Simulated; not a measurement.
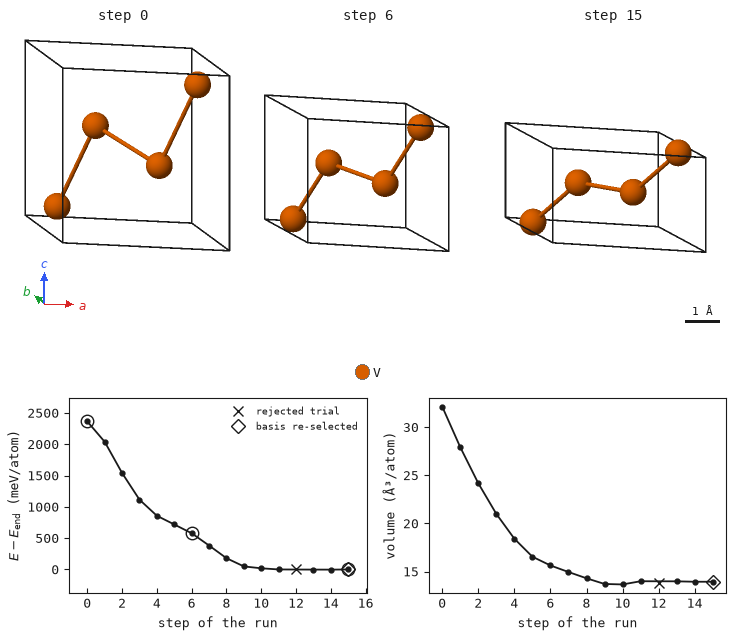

Frames of a relaxation of a crystal of V (a generated structure, set up in Cmce) (coarse preliminary run), marked on the history of the run. Style: ball-and-stick. Shown: the cell of the calculation, slightly off an axis.

Case: Ga → V on all its sites, cell and atoms relaxed.

Computed with DFT PBE, scalar-relativistic, plane waves, PAW.

Input file:
```yaml
crystal:
  lattice:
    - [2.6647449099, -4.5105916128, 0.0]
    - [2.6647449099, 4.5105916128, 0.0]
    - [0.0, 0.0, 5.3484018794]
  atoms:
    - { symbol: V, position: [0.6562923084, 0.3437076916, 0.4174800566], spin: 3.18 }
    - { symbol: V, position: [0.8437076916, 0.1562923084, 0.9174800566], spin: 3.18 }
    - { symbol: V, position: [0.3437076916, 0.6562923084, 0.5825199434], spin: 3.18 }
    - { symbol: V, position: [0.1562923084, 0.8437076916, 0.0825199434], spin: 3.18 }
basis:
  ecutwfc: 420
kpoints:
  mp_grid: { grid: [4, 4, 4] }
hamiltonian:
  xc: pbe
scf:
  occupations: { method: gaussian, width: 0.1 }
output:
  forces: true
  stress: true
  eigenvalues: true
  populations: true
magnetization:
  spin_polarized: true
relax:
  adjacent_minimum: "off"
  f_tol: 0.05
  max_steps: 60
  cell: { stress_tol: 0.5 }
```

Launched with:
```bash
dft run input.yaml --threads 1 --pin off --max-ram 2560MiB --backend cpu --events-out ev --progress --plain --runs-dir out
```

**What happens along the run?**

The largest moves relative to the cell, 0.29 Å, are those of V1, V2, V3 and V4. V4 goes roughly along [−1 1 −3]. The drawn cell changes as follows: a = b 5.239 → 4.930 Å (−5.9 %), c 5.348 → 2.894 Å (−45.9 %), γ 118.9° → 127.5°; the volume changes by −56.6 %. Among the contacts that change: V1–V1 5.348 → 2.894 Å, V1–V4 4.444 → 2.616 Å, V1–V2 3.164 → 2.464 Å, V1–V4 (another image) 3.211 → 2.616 Å. New near contacts form: V1–V4 (4.44 → 2.62 Å), V2–V3 (4.44 → 2.62 Å). The space group (tolerance 0.01 Å) goes from Cmce (No. 64) to Fmmm (No. 69). The energy falls by 2364 meV per atom in 13 accepted moves (15 points after the start). Largest force component: 0.12 eV/Å at the start, 0.00038 eV/Å at the end. Pressure: −10.15 GPa at the start and 0.01 GPa at the end. The line search rejected the trial step at point 12 of the run, counted from 0. At 1 point the geometry stayed and the basis and grid were re-selected for the new cell (energy shift of 2.4 meV per atom at most each time). The program noted that the starting moments weren't kept. Energy changes below include the shifts from bases selected anew. From step 0 to 6: V atoms move most (0.15 Å), volume −51.4 %, energy −1786 meV per atom. From step 6 to 15: V atoms move most (0.19 Å), volume −10.8 %, energy −578 meV per atom.

```csv
step,"E − E(0), meV/atom","largest force component, eV/Å","pressure, GPa","volume, Å³/atom",note
0,0.00,0.1183,-10.15,32.143,
1,-325.17,0.6345,-17.21,27.926,
2,-823.43,0.7360,-20.52,24.176,
3,-1249.53,0.2417,-17.83,20.994,
4,-1506.56,0.3459,-10.38,18.415,
5,-1645.39,0.2875,-2.97,16.546,
6,-1786.21,0.6815,0.09,15.637,
7,-1981.82,0.7045,-1.14,14.956,
8,-2184.37,0.5662,-1.06,14.305,
9,-2315.44,0.4214,3.84,13.714,
10,-2345.51,0.3789,3.77,13.664,
11,-2363.91,0.0921,-1.09,13.998,
12,-2361.03,0.0008,1.29,13.828,rejected
13,-2366.33,0.0199,-0.30,13.988,
14,-2366.67,0.0012,-0.01,13.945,
15,-2364.28,0.0004,0.01,13.945,"same geometry, new basis"
```

The PBE cell relaxation behind this (4 atoms in its input) took 3.1 min on one thread of Intel Xeon 6975P-C (Granite Rapids), with a peak memory of 0.79 GiB. The host was shared with other jobs. The program was a development build.
